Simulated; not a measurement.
**TaN: a failed or faulty run and its cure**

System: TaN (P6₃mc, 4 atoms in the cell).
Method of run A: DFT PBE, scalar-relativistic, plane waves, PAW, no spin polarisation.

The structure derives from an entry of the Crystallography Open Database. The run did not end well. Text and figures count atoms from 1; the logs count them from 0 in places.

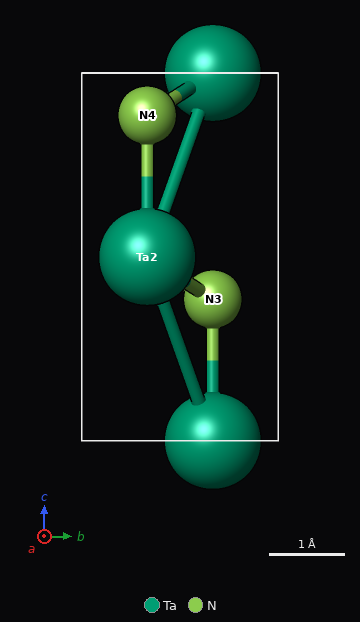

**Figure 1.** The structure (ball-and-stick view of the cell of the calculation, along the a axis; atoms are numbered from 1 in the order of the input).

## Input, run A
```yaml
crystal:
  lattice:
    - [3.0500010905, 0.0, 0.0]
    - [-1.5250005453, 2.641378426, 0.0]
    - [0.0, 0.0, 4.94]
  atoms:
    - { symbol: Ta, position: [0.3333333333, 0.6666666667, 0.0] }
    - { symbol: Ta, position: [0.6666666667, 0.3333333333, 0.5] }
    - { symbol: "N", position: [0.3333333333, 0.6666666667, 0.385] }
    - { symbol: "N", position: [0.6666666667, 0.3333333333, 0.885] }
basis:
  ecutwfc: 420
kpoints:
  mp_grid: { grid: [15, 15, 8] }
hamiltonian:
  xc: pbe
scf:
  occupations: { method: gaussian, width: 0.1 }
  max_iter: 2
  convergence: { accept_max_iter: true }
  initial_density: { chi_scale: 0, normalization: atom }
output:
  forces: true
  stress: true
  eigenvalues: true
```

Hardware: 2 threads of an Arm (aarch64) CPU, shared host.

## Output, shortened to warnings, some set-up lines, iterations and results (run A)
```
Warning: output.stress: scf.convergence.accept_max_iter lets an SCF close with its threshold on dr2 unmet. What such a close leaves in the stress no threshold then bounds, and a free energy that looks settled does not show it. To mend it, remove scf.convergence.accept_max_iter
Basis set: ecut = 420 eV, 785 PW (Γ), exchange–correlation on 48×48×72 points (8 copies of the dense FFT grid, shifted against one another)
Symmetry: 12 space group operations
k-points: 135 of 1800 (time reversal used)
Initial density: superposition of atomic densities (neutral atoms: chi_scale 0, normalization atom)
[...]
SCF iter   1: F=—  HF=-20635.052335 eV  |F-HF|=—  |Δ(HF+E_count)|=         —  Δρ=2.09e-1  dr2=1.78e1  ethr=3.10e-3  ⟨swp⟩=4.2  Hψ=28758  notcnv=0
SCF iter   2: F=-20629.578865 eV  HF=-20630.232407 eV  |F-HF|=6.54e-1  |Δ(HF+E_count)|=    4.82e0  Δρ=5.49e-2  dr2=1.15e0  ethr=3.10e-3  ⟨swp⟩=4.8  Hψ=24066  notcnv=0
SCF 1 stopped at its iteration budget after 2 iterations (unconverged): F = -20629.578865 eV  dr2 = 1.15e0
SCF stopped at the declared iteration budget after 2 iterations (unconverged)
Free energy (F): -20629.578865 eV
Harris-Foulkes:  -20630.232407 eV  (|F-HF|=6.54e-1)
Internal energy: -20629.572377 eV  (E = F + TS)
E sigma→0 (E₀):  -20629.575621 eV
Entropy (-TS):   -0.006489 eV (-1.622 meV/atom)
Fermi energy:    22.624726 eV
--- Per-component energies (eV) ---
  E_band       = -57.751488
  E_kinetic    = 1051.528554
  E_local      = -1364.170377  (includes V_loc(G=0)·N_el)
  E_nonlocal   = 137.393211
  E_hartree    = 497.407042
  E_xc         = -570.564222
  E_vxc        = -578.578150  (∫ρ·V_xc dr)
  E_paw        = -17058.853260  (= ΣΔE_a)
  E_vpaw       = -274.750886  (= ΣTr[D̂ρ^β])
  E_aug_tail   = 0.000619  (compensation charges beyond the density's cutoff)
  E_ewald      = -3322.313943
  E_smearing   = -0.006489  (= −TS)
  E_closure    = 0.000000  (closes the sum)
  Σ components = -20629.578865   (vs F -20629.578865, Δ=0.00e0)
--- Forces (eV/Å), atoms counted from 1 ---
  atom   1  Ta    -0.00000000    -0.00000000     2.27846784
  atom   2  Ta     0.00000000     0.00000000     2.27846784
  atom   3  N      0.00000000    -0.00000000    -2.22322501
  atom   4  N      0.00000000     0.00000000    -2.22322501
  max |Σ_I F_I| component: 1.10e-1 eV/Å
--- Stress (GPa, compression-positive) ---
      144.404700       0.000000      -0.000000
       -0.000000     144.404700      -0.000000
        0.000000      -0.000000     119.350616
  P = ⅓ Tr σ = 136.0533 GPa (1360.533 kbar)
settings of this run that can trade accuracy for cost: scf.convergence.accept_max_iter: true. Do not mix this run's numbers with those of runs without the same settings; the input reference describes each key
```

### What went wrong, and how is the input to be mended?

The run did not converge. Its last values are not results.

A run of the same system that converges differs from this input as follows (lines with − go, lines with + come):
```diff
-  max_iter: 2
-  convergence: { accept_max_iter: true }
-  initial_density: { chi_scale: 0, normalization: atom }
+  populations: true
```

## Output, shortened to warnings, some set-up lines, iterations and results (run B)
```
Basis set: ecut = 420 eV, 785 PW (Γ), exchange–correlation on 48×48×72 points (8 copies of the dense FFT grid, shifted against one another)
Symmetry: 12 space group operations
k-points: 135 of 1800 (time reversal used)
Initial density: superposition of atomic densities (neutral atoms: chi_scale 0, normalization atom), corrected by the library's trained network
[...]
SCF iter   1: F=—  HF=-20630.049061 eV  |F-HF|=—  |Δ(HF+E_count)|=         —  Δρ=2.44e-2  dr2=2.25e-1  ethr=1.77e-3  ⟨swp⟩=5.3  Hψ=13731  notcnv=0
SCF iter   2: F=—  HF=-20629.993125 eV  |F-HF|=—  |Δ(HF+E_count)|=   5.59e-2  Δρ=6.67e-3  dr2=1.36e-2  ethr=6.26e-4  ⟨swp⟩=2.1  Hψ=5127  notcnv=0  defer=8
SCF iter   3: F=—  HF=-20629.991169 eV  |F-HF|=—  |Δ(HF+E_count)|=   1.96e-3  Δρ=3.04e-3  dr2=2.35e-3  ethr=3.77e-5  ⟨swp⟩=2.0  Hψ=3708  notcnv=0  defer=8
SCF iter   4: F=—  HF=-20629.991021 eV  |F-HF|=—  |Δ(HF+E_count)|=   1.48e-4  Δρ=4.50e-4  dr2=6.27e-5  ethr=6.52e-6  ⟨swp⟩=2.3  Hψ=4322  notcnv=0  defer=8
SCF iter   5: F=—  HF=-20629.991043 eV  |F-HF|=—  |Δ(HF+E_count)|=   2.19e-5  Δρ=1.09e-4  dr2=2.85e-6  ethr=1.74e-7  ⟨swp⟩=2.7  Hψ=5029  notcnv=0  defer=8
SCF iter   6: F=-20629.991042 eV  HF=-20629.991042 eV  |F-HF|=9.74e-9  |Δ(HF+E_count)|=   3.22e-7  Δρ=1.82e-5  dr2=8.08e-8  ethr=2.78e-10  ⟨swp⟩=4.7  Hψ=14214  notcnv=0
SCF 1 converged in 6 iterations: F = -20629.991042 eV  dr2 = 8.08e-8
SCF converged after 6 iterations
Free energy (F): -20629.991042 eV
Harris-Foulkes:  -20629.991042 eV  (|F-HF|=9.74e-9)
Internal energy: -20629.985174 eV  (E = F + TS)
E sigma→0 (E₀):  -20629.988108 eV
Entropy (-TS):   -0.005868 eV (-1.467 meV/atom)
Fermi energy:    22.757658 eV
--- Per-component energies (eV) ---
  E_band       = -46.685637
  E_kinetic    = 1043.919637
  E_local      = -1346.185778  (includes V_loc(G=0)·N_el)
  E_nonlocal   = 134.256979
  E_hartree    = 487.293977
  E_xc         = -569.376143
  E_vxc        = -577.102644  (∫ρ·V_xc dr)
  E_paw        = -17057.580512  (= ΣΔE_a)
  E_vpaw       = -276.157477  (= ΣTr[D̂ρ^β])
  E_aug_tail   = 0.000609  (compensation charges beyond the density's cutoff)
  E_ewald      = -3322.313943
  E_smearing   = -0.005868  (= −TS)
  E_closure    = 0.000000  (closes the sum)
  Σ components = -20629.991042   (vs F -20629.991042, Δ=0.00e0)
--- Forces (eV/Å), atoms counted from 1 ---
  atom   1  Ta    -0.00000000    -0.00000000     2.35617307
  atom   2  Ta     0.00000000     0.00000000     2.35617307
  atom   3  N     -0.00000000    -0.00000000    -2.35607989
  atom   4  N      0.00000000     0.00000000    -2.35607989
  max |Σ_I F_I| component: 1.86e-4 eV/Å
--- Stress (GPa, compression-positive) ---
      145.576864       0.000000       0.000000
       -0.000000     145.576864      -0.000000
       -0.000000      -0.000000     120.240218
  P = ⅓ Tr σ = 137.1313 GPa (1371.313 kbar)
--- Löwdin populations: 4 sites ---
  site symbol       q [e]
     0     Ta     12.3890
     1     Ta     12.3890
     2      N      5.5089
     3      N      5.5089
  spilling = 0.005672 (of n_electrons = 36.000000)
```

## The two runs side by side

```tsv
quantity	run A	run B
outcome	not converged	converged
free energy per atom (eV)	–	−5157.4978
gap on the mesh (eV)	–	0.00
pressure (GPa)	–	137.13
volume per atom (Å³)	–	9.95
largest force (eV/Å)	–	2.356
SCF iterations	–	6
irreducible k-points	–	135
plane waves at Γ	–	785
wall time (shared host)	9.3 s	12 s
```

Notes on run B: Spin–orbit coupling is left out, which matters for Ta. The cell is under a pressure of 137 GPa at this level, so it is not at its equilibrium volume.
